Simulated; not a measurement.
Program: an electronic-structure code.

```
crystal:
  lattice:
    - [7.36300214, 0.0, 0.0]
    - [-3.68150107, 6.37654691, 0.0]
    - [0.0, 0.0, 4.105]
  atoms:
    - { symbol: Gd, position: [0.3333333, 0.6666667, 0.25], spin: 7.0, spin_axis: [3.5, 0.0, 6.062] }
    - { symbol: Gd, position: [0.6666667, 0.3333333, 0.75], spin: 7.0, spin_axis: [-3.5, 0.0, 6.062] }
    - { symbol: Cl, position: [0.39, 0.3027, 0.25] }
    - { symbol: Cl, position: [0.0873, 0.39, 0.75] }
    - { symbol: Cl, position: [0.6973, 0.0873, 0.25] }
    - { symbol: Cl, position: [0.61, 0.6973, 0.75] }
    - { symbol: Cl, position: [0.9127, 0.61, 0.25] }
    - { symbol: Cl, position: [0.3027, 0.9127, 0.75] }
hamiltonian:
  xc: pbe
  pseudopotentials: { kind: paw }
  noncollinear_xc: multicollinear
basis:
  ecutwfc: 420
kpoints:
  mp_grid: { grid: [2, 2, 3] }
scf:
  occupations: { method: gaussian, width: 0.02 }
  lower_state_search: "off"
  max_iter: 150
output:
  forces: true
  stress: true
  write_density: true
  write_potential: true
  elf: true
  volumetric_format: npy
magnetization:
  noncollinear: true
```

Launched with:
```bash
dft run input.yaml --threads 4 --pin off --max-ram 9216MiB --backend cpu --events-out ev --progress --plain --runs-dir out
```

How does the iteration go?

Converged, in 99 iterations in all. There are 2 passes, of 96 and 3 iterations. In pass 1 (steps counted along the axis), the residual falls unevenly and jumps up by a factor of two or more 27 times on the way down, most sharply at step 61 (by a factor of about 200). After iteration 36 the program gave up density mixing and went on by direct minimisation of the free energy. The program keeps the magnetisation out of the quasi-Newton mixer until iteration 5 and then restarts the mixer with it.

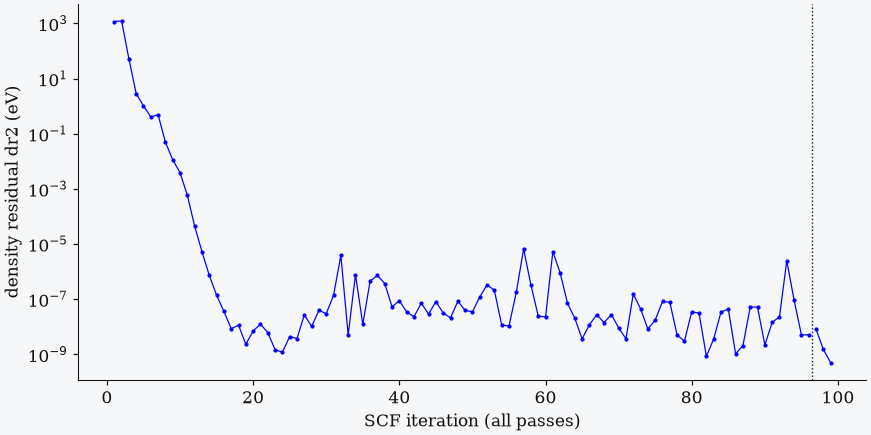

SCF iterations of a calculation: density residual dr2. The dotted line parts a first SCF on fewer bands from the closing SCF on all bands, which starts from the first one's density.

The run behind this (8 atoms in its input) took 5.8 min on 4 threads of Arm Neoverse V2, with a peak memory of 1.2 GiB. The host was shared with other jobs. The program was a development build.
